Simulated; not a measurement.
System: NbSb₂.

The calculation's input:

```
crystal:
  lattice:
    - [5.1752879977, -1.8362833503, 0.0010274423]
    - [5.1752879977, 1.8362833503, 0.0010274423]
    - [-4.2193653773, 0.0, 7.2852878305]
  atoms:
    - { symbol: Nb, position: [0.8485529767, 0.8485529767, 0.3100396032] }
    - { symbol: Nb, position: [0.1514470233, 0.1514470233, 0.6899603968] }
    - { symbol: Sb, position: [0.1489407565, 0.1489407565, 0.0356921413] }
    - { symbol: Sb, position: [0.8510592435, 0.8510592435, 0.9643078587] }
    - { symbol: Sb, position: [0.5949918394, 0.5949918394, 0.3883731734] }
    - { symbol: Sb, position: [0.4050081606, 0.4050081606, 0.6116268266] }
basis:
  ecutwfc: 500
kpoints:
  mp_grid: { grid: [10, 10, 6] }
hamiltonian:
  xc: r2scan
scf:
  occupations: { method: gaussian, width: 0.1 }
output:
  forces: true
  stress: true
  eigenvalues: true
  write_density: true
  write_potential: true
  elf: true
  volumetric_format: npy
relax:
  adjacent_minimum: "off"
  f_tol: 0.005
  max_steps: 50
  cell: { stress_tol: 0.05 }
```

Command:

```sh
dft run input.yaml --threads 4 --pin off --max-ram 10240MiB --backend cpu --events-out ev --progress --plain --runs-dir out
```

Below, planes, directions and counts refer to the conventional cell (a = 10.28 Å, b = 3.68 Å, c = 8.40 Å, α = 90.00°, β = 120.08°, γ = 90.00°).

The fields are those of the relaxed geometry.

Space group C2/m.

Theory: DFT r2SCAN, scalar-relativistic, plane waves, PAW.

### Predict the valence pseudo-density and electron localisation function between the atoms.

Nb–Sb (2.91 Å): ρ is about 0.34 e/Å³ halfway; the ELF peaks at about 0.65 between the atoms.

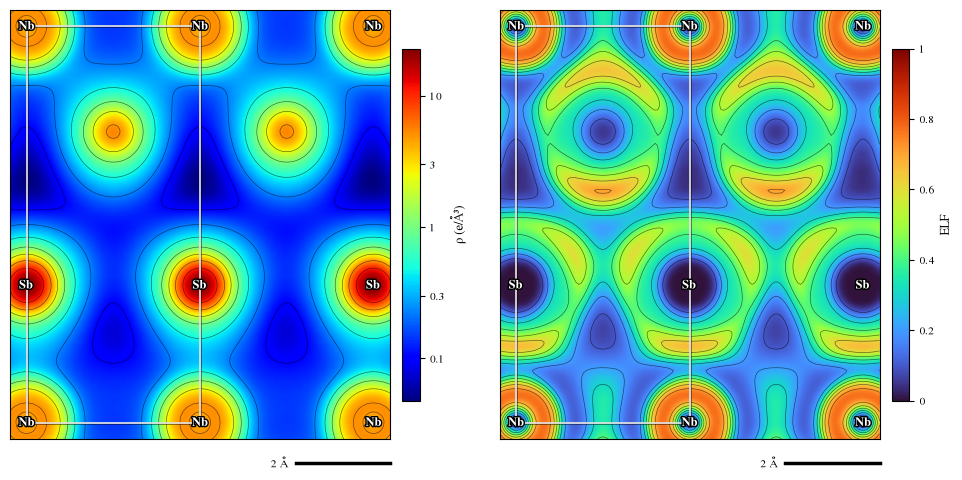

Computed valence pseudo-density and electron localisation function on the (100) plane of the conventional cell, in this order. Atoms just off the plane (Sb, 0.5 Å away) can leave unmarked features too.

Core electrons are frozen (PAW), and the valence fields are smoothed inside the atomic spheres.

Time and hardware: the r2SCAN cell relaxation behind this (6 atoms in its input) took 3.8 min of wall time on 4 threads of Intel Xeon at 2.7 GHz, with a peak memory of 1.8 GiB. The host was shared with other jobs. The program was a development build.
